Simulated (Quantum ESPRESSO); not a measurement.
# Geometry relaxation, with input and output: CuPd (part 2 of 2)

The same run, continued: CuPd (R-3m, 2 atoms in the cell); Kohn-Sham DFT of a periodic cell, PBEsol, GBRV 1.5 PBEsol, no spin polarisation (Quantum ESPRESSO 7.5); cutoff 761.92 eV, 6×6×6 k-mesh, fermi-dirac of 0.05 eV. The structure derives from a Materials Project entry.

Geometry of the input (Å; fractional positions):
```
1.3546  0.7821  4.2190
-1.3546  0.7821  4.2190
0.0000  -1.5641  4.2190
Pd 0.5000  0.5000  0.5000
Cu 0.0000  0.0000  0.0000
```

Log, continued
```
   -94.5136 -52.0881 -52.0630 -52.0398 -32.9924 -32.7802 -32.7799  11.7082
    12.6971  13.2687  14.0924  14.4002  14.7036  14.9138  15.3604  16.0009
    16.1651  16.4515  22.2378  24.4615  26.9116  30.4251  33.1127  34.5994
    35.5144

          k = 0.0000 0.9589-0.1778 (  1288 PWs)   bands (ev):

   -94.5126 -52.0868 -52.0733 -52.0425 -33.0842 -32.8030 -32.7676  12.0009
    12.7172  13.5805  14.1186  14.3026  14.7579  15.1890  15.3534  15.8897
    17.1506  18.5934  20.2224  24.3952  26.5342  30.0672  32.4440  32.6033
    34.5623

          k =-0.2768-0.1598 0.1185 (  1274 PWs)   bands (ev):

   -94.5156 -52.0906 -52.0422 -52.0345 -32.8061 -32.8045 -32.7345   9.8849
    12.4541  13.7585  14.1272  14.4134  14.7808  14.8521  14.9419  15.5452
    15.5539  16.6189  19.3446  24.6058  31.9777  34.2811  34.3513  36.2033
    38.0483

          k =-0.2768-0.4795 0.1778 (  1274 PWs)   bands (ev):

   -94.5141 -52.0887 -52.0559 -52.0404 -32.9285 -32.7867 -32.7861  11.3591
    13.1060  13.3884  13.4782  14.4008  14.4726  15.1333  15.3788  15.4338
    16.2081  16.5110  20.6537  26.5618  28.2951  29.5135  32.0953  34.3618
    38.8744

          k =-0.2768 1.1187-0.1185 (  1282 PWs)   bands (ev):

   -94.5126 -52.0868 -52.0681 -52.0477 -33.0372 -32.8512 -32.7675  12.6325
    12.7598  13.6073  13.8280  14.0521  14.2752  15.3440  15.7216  15.9099
    16.2169  18.5025  22.1609  23.2441  27.9822  29.3645  30.2652  30.5700
    33.5378

          k =-0.2768 0.7991-0.0593 (  1285 PWs)   bands (ev):

   -94.5126 -52.0868 -52.0681 -52.0477 -33.0372 -32.8512 -32.7674  12.5743
    12.9055  13.2570  14.0147  14.1238  14.3523  15.1912  15.5565  15.8528
    16.3488  18.4136  22.5517  25.1924  27.4313  27.7207  28.1440  30.6763
    36.0278

          k =-0.2768 0.4795 0.0000 (  1270 PWs)   bands (ev):

   -94.5141 -52.0887 -52.0558 -52.0404 -32.9286 -32.7867 -32.7859  11.2116
    13.2196  13.2771  13.4789  14.4864  14.5366  15.1083  15.2351  15.2701
    16.2575  16.6115  22.5589  24.2143  28.7588  29.1780  32.8061  32.8390
    39.5807

          k =-0.5536-0.3196 0.2370 (  1278 PWs)   bands (ev):

   -94.5136 -52.0881 -52.0630 -52.0398 -32.9921 -32.7802 -32.7797  11.5358
    12.3379  12.9748  14.3843  14.7314  14.8188  15.3540  15.5879  16.0559
    16.2602  16.6801  19.8913  26.2567  27.9235  29.0002  30.8709  35.6370
    37.0223

          k =-0.5536 1.2785-0.0593 (  1281 PWs)   bands (ev):

   -94.5126 -52.0869 -52.0682 -52.0477 -33.0368 -32.8512 -32.7672  12.0734
    12.5072  13.0860  14.0033  14.7044  14.9783  15.2870  15.9656  16.1525
    16.5212  18.2308  21.2834  24.0729  26.1419  27.2888  30.7661  34.1040
    35.9901

          k =-0.5536 0.9589 0.0000 (  1294 PWs)   bands (ev):

   -94.5121 -52.0862 -52.0612 -52.0612 -32.9735 -32.9731 -32.7610  12.8534
    13.2464  13.4108  13.4995  13.8959  14.6222  15.4482  15.5363  15.9895
    16.4430  21.4008  21.5266  23.1028  24.9872  27.1053  30.4407  30.4773
    34.8689

          k = 0.8304 0.4795-0.3555 (  1278 PWs)   bands (ev):

   -94.5126 -52.0869 -52.0734 -52.0425 -33.0836 -32.8029 -32.7670  11.5857
    11.9394  12.8855  14.2368  14.6885  15.8782  16.1809  16.5967  16.8379
    16.9723  17.1836  19.6817  22.4671  26.4450  29.3584  30.7220  35.8798
    36.0980

          k =-0.0000-0.0000 0.1778 (  1252 PWs)   bands (ev):

   -94.5166 -52.0918 -52.0318 -52.0318 -32.8173 -32.7115 -32.7115   9.2282
    11.9203  14.0808  14.0808  14.5991  14.5991  14.6528  15.4988  15.4988
    16.5034  16.5034  16.5512  25.0723  34.9639  37.1530  37.1530  37.2822
    40.1503

          k =-0.0000-0.3196 0.2370 (  1271 PWs)   bands (ev):

   -94.5156 -52.0905 -52.0422 -52.0345 -32.8062 -32.8050 -32.7345  10.2210
    12.5009  13.6845  14.2492  14.6172  14.6399  14.8600  14.9816  15.1780
    15.6675  16.1015  18.4105  26.5725  31.0365  35.5373  35.8050  36.4321
    38.0639

          k =-0.0000 1.2785-0.0593 (  1285 PWs)   bands (ev):

   -94.5136 -52.0880 -52.0630 -52.0398 -32.9923 -32.7803 -32.7802  11.9005
    12.4733  13.8413  13.9083  14.1970  14.9319  15.0639  15.3976  15.8296
    16.1465  16.4159  20.0882  24.6775  29.5768  32.0287  32.7405  34.3744
    35.6769

          k =-0.0000 0.9589 0.0000 (  1287 PWs)   bands (ev):

   -94.5126 -52.0868 -52.0733 -52.0425 -33.0841 -32.8030 -32.7675  11.9162
    12.3933  13.3233  14.2558  14.7234  14.7406  15.2718  15.8420  15.9361
    17.1558  18.5752  19.8571  23.6894  27.7707  28.6243  31.0921  33.8630
    35.3810

          k =-0.0000 0.6393 0.0593 (  1279 PWs)   bands (ev):

   -94.5136 -52.0881 -52.0630 -52.0398 -32.9923 -32.7802 -32.7796  11.5345
    12.5813  13.0147  14.3238  14.5469  14.7401  14.9145  15.5091  16.0667
    16.2062  16.5658  22.3263  25.0239  26.4533  29.0415  31.7735  34.9468
    37.4785

          k =-0.2768-0.1598 0.2963 (  1271 PWs)   bands (ev):

   -94.5156 -52.0905 -52.0422 -52.0345 -32.8061 -32.8053 -32.7345  10.4374
    12.3754  13.8277  13.9840  14.5197  14.5524  14.8943  14.9023  15.3313
    15.7626  16.5371  17.5295  27.5603  32.0424  33.9521  34.5372  36.3586
    37.5023

          k =-0.2768 1.4384 0.0000 (  1286 PWs)   bands (ev):

   -94.5141 -52.0886 -52.0559 -52.0404 -32.9283 -32.7869 -32.7864  11.7223
    13.0634  13.2288  13.5170  14.3484  14.4955  15.1447  15.5355  15.7956
    16.1896  16.3660  18.6467  28.0413  28.9995  30.0277  32.8427  35.7991
    36.6088

          k =-0.2768 1.1187 0.0593 (  1292 PWs)   bands (ev):

   -94.5126 -52.0868 -52.0681 -52.0477 -33.0369 -32.8512 -32.7674  12.3059
    12.6244  13.3647  13.8659  14.5253  14.7337  15.1185  15.8048  16.1264
    16.4910  18.7994  20.5996  22.9323  27.0540  30.4460  31.3139  31.9790
    34.1066

          k =-0.2768 0.7991 0.1185 (  1282 PWs)   bands (ev):

   -94.5126 -52.0869 -52.0681 -52.0477 -33.0370 -32.8512 -32.7672  12.3112
    12.6121  13.1676  14.0491  14.4908  14.8686  14.9694  15.7456  15.9227
    16.4370  18.3226  22.3248  25.3792  26.4778  27.0078  28.2516  32.2286
    37.9025

          k = 1.1072 0.6393-0.2963 (  1280 PWs)   bands (ev):

   -94.5136 -52.0881 -52.0630 -52.0398 -32.9920 -32.7802 -32.7801  11.7435
    12.1984  13.0417  14.4469  14.6788  14.7725  15.6099  15.7368  16.3010
    16.5339  16.7909  17.6876  25.5577  30.1735  30.7724  31.0592  35.4062
    36.8709

          k = 1.1072 0.3196-0.2370 (  1290 PWs)   bands (ev):

   -94.5126 -52.0869 -52.0682 -52.0477 -33.0367 -32.8512 -32.7673  12.0693
    12.5282  13.1384  13.9603  14.6945  14.9789  15.3402  15.8796  16.1112
    16.7988  18.6951  20.0985  23.2931  26.3015  28.6735  32.2837  33.7136
    36.5502

          k = 1.1072-0.0000-0.1778 (  1296 PWs)   bands (ev):

   -94.5121 -52.0862 -52.0612 -52.0612 -32.9735 -32.9731 -32.7610  12.8562
    13.2433  13.4421  13.4459  13.9395  14.5946  15.4739  15.4897  16.0423
    16.4190  21.2411  21.6996  23.1805  24.7017  28.2709  28.2718  32.9347
    33.0485

          k = 0.8304 0.4795-0.1778 (  1278 PWs)   bands (ev):

   -94.5126 -52.0869 -52.0734 -52.0425 -33.0838 -32.8029 -32.7672  11.7096
    12.0396  12.9978  14.3631  14.5736  15.5394  15.8778  16.1055  16.4018
    17.1709  18.0512  19.5293  22.8777  27.0343  29.7045  29.8253  34.8686
    36.9965

          k =-0.0000-0.0000 0.3555 (  1273 PWs)   bands (ev):

   -94.5166 -52.0916 -52.0318 -52.0318 -32.8185 -32.7116 -32.7116   9.9958
    11.7513  14.2177  14.2177  14.4011  14.7736  14.7736  14.9877  15.4105
    15.4105  16.1945  16.1945  28.1003  35.2286  35.7623  37.9495  37.9495
    38.4991

          k =-0.0000 1.5982 0.0593 (  1277 PWs)   bands (ev):

   -94.5156 -52.0904 -52.0422 -52.0345 -32.8063 -32.8057 -32.7346  11.0105
    12.2541  13.6641  13.9126  14.4555  14.7969  14.9183  15.0457  15.3177
    15.3451  16.0240  17.1718  29.9108  31.0532  34.8820  35.0238  36.0829
    37.4006

          k =-0.0000 1.2785 0.1185 (  1290 PWs)   bands (ev):

   -94.5136 -52.0880 -52.0630 -52.0398 -32.9921 -32.7803 -32.7802  11.9728
    12.2009  13.3371  14.4053  14.4790  14.7056  15.5943  15.9290  16.0095
    16.1129  16.3749  18.2398  24.9528  31.4752  31.7730  32.7609  33.4993
    36.1907

          k = 1.3841 0.7991-0.2370 (  1277 PWs)   bands (ev):

   -94.5156 -52.0904 -52.0422 -52.0345 -32.8061 -32.8060 -32.7345  11.3064
    11.9995  13.6368  13.7807  14.5020  14.8306  14.8511  15.0123  15.1251
    15.9548  16.2612  16.4875  30.7145  31.7848  33.8119  34.2002  35.4353
    37.7083

          k = 1.3841 0.4795-0.1778 (  1278 PWs)   bands (ev):

   -94.5141 -52.0886 -52.0559 -52.0404 -32.9282 -32.7871 -32.7865  11.9763
    12.9746  13.1719  13.4482  14.4402  14.5450  15.2634  15.4533  15.6209
    16.3141  17.1123  17.2210  28.3156  28.4200  33.4194  33.4593  34.0160
    35.2306

          k = 0.0000 0.0000-0.5333 (  1284 PWs)   bands (ev):

   -94.5166 -52.0915 -52.0318 -52.0318 -32.8192 -32.7116 -32.7116  10.9978
    11.0742  13.9956  14.2990  14.2990  14.5986  14.8680  14.8680  15.4028
    15.4028  15.9840  15.9840  30.7046  33.0191  35.4959  38.5274  38.5274
    38.6333

     the Fermi energy is    17.0623 ev

!    total energy              =    -602.16968302 Ry
     estimated scf accuracy    <          1.6E-10 Ry
     smearing contrib. (-TS)   =      -0.00050781 Ry
     internal energy E=F+TS    =    -602.16917521 Ry

     The total energy is F=E-TS. E is the sum of the following terms:
     one-electron contribution =    -325.40538157 Ry
     hartree contribution      =     187.93413896 Ry
     xc contribution           =     -69.55629884 Ry
     ewald contribution        =    -395.14163376 Ry

     convergence has been achieved in  13 iterations

     negative rho (up, down):  7.758E-02 0.000E+00

     Forces acting on atoms (cartesian axes, Ry/au):

     atom    1 type  1   force =     0.00000000    0.00000000    0.00000000
     atom    2 type  2   force =     0.00000000    0.00000000   -0.00000000

     Total force =     0.000000     Total SCF correction =     0.000000

     Computing stress (Cartesian axis) and pressure

     negative rho (up, down):  7.758E-02 0.000E+00
          total   stress  (Ry/bohr**3)                   (kbar)     P=      -41.02
  -0.00032236   0.00000000   0.00000000          -47.42        0.00        0.00
  -0.00000000  -0.00032236  -0.00000000           -0.00      -47.42       -0.00
  -0.00000000  -0.00000000  -0.00019176           -0.00       -0.00      -28.21

     BFGS Geometry Optimization
     Energy error            =      1.1E-60 Ry
     Gradient error          =      1.0E-30 Ry/Bohr

     bfgs converged in   1 scf cycles and   0 bfgs steps
     (criteria: energy <  1.0E-05 Ry, force <  4.0E-04 Ry/Bohr)

     End of BFGS Geometry Optimization

     Final energy             =    -602.1696830239 Ry
Begin final coordinates

ATOMIC_POSITIONS (crystal)
Pd               0.5000000000        0.5000000000        0.5000000000
Cu               0.0000000000        0.0000000000        0.0000000000
End final coordinates

=------------------------------------------------------------------------------=
   JOB DONE.
=------------------------------------------------------------------------------=
```

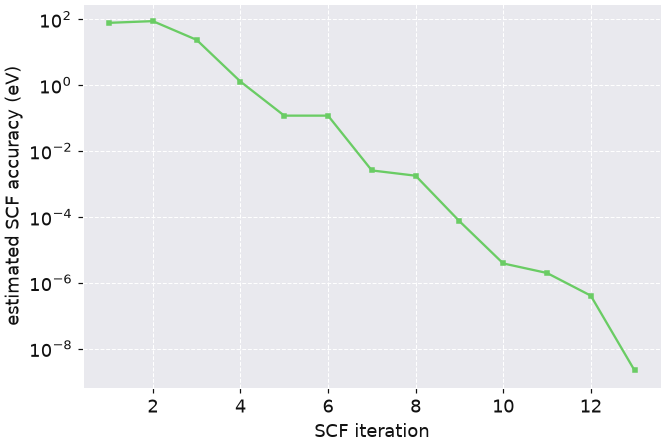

**Figure 1.** Convergence of the self-consistent field: estimated SCF accuracy against the iteration. The field takes 13 iterations in all.

The PBEsol relaxation behind this (2 atoms in its input) needed 33 s of wall time on 2 MPI ranks of Arm Neoverse V1. Command: `OMP_NUM_THREADS=1 mpirun -n 2 pw.x -nk 2 -in pw.in > pw.out`. The host was shared with other jobs.
